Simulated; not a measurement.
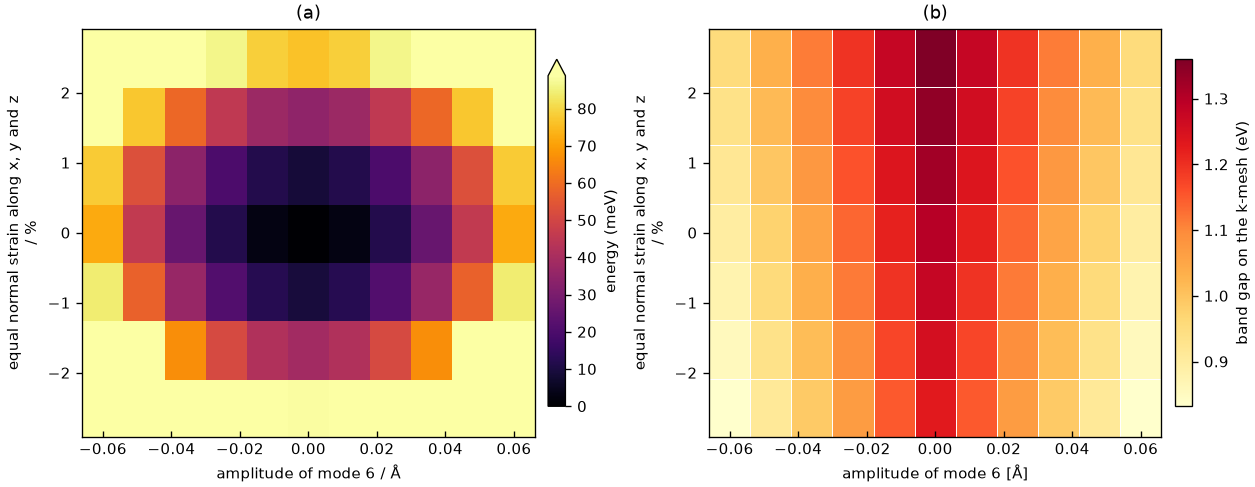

SiC (F-43m, No. 216; 2 atoms in the cell). The energy is mapped over a normal mode and a strain (zone-centre modes of the 2-atom cell of this scan). First axis: amplitude of mode 6 (798 cm⁻¹), largest displacement in the unstrained cell. Second axis: equal normal strain along x, y and z. Nothing is relaxed (the pattern is fixed in fractional coordinates). The scan uses an 11 × 7 grid; 42 points were computed and 35 follow by symmetry. Points are written as (first, second). All energies are given in meV per cell relative to the lowest grid point. Computed with DFT LDA, scalar-relativistic, plane waves, PAW. Settings: cutoff 520 eV, k-mesh 12×12×12, gaussian smearing 0.05 eV, no spin polarisation.

Panel (a) is the energy; panel (b) is the computed band gap on the k-mesh, in eV.

Drawn: one coloured cell a grid point, one colour for all values above the top of the scale.

How does the band gap on the k-mesh vary over the map, and what is it at the lowest grid point?

It runs from 0.83 eV at (−0.060 Å, −2.50 %) to 1.36 eV at (0.000 Å, 2.50 %). At the lowest grid point, (0.000 Å, 0.00 %), it is 1.30 eV.

PAW datasets: the set soft_1.

Timing: the run behind this (2 atoms in its input) took 2.1 min on one thread of Intel Xeon 6975P-C (Granite Rapids). The command was `dft run input.yaml --threads 1 --pin off --max-ram 2048MiB --backend cpu --events-out ev --progress --plain --runs-dir out`. The host was shared with other jobs. The program was a development build.
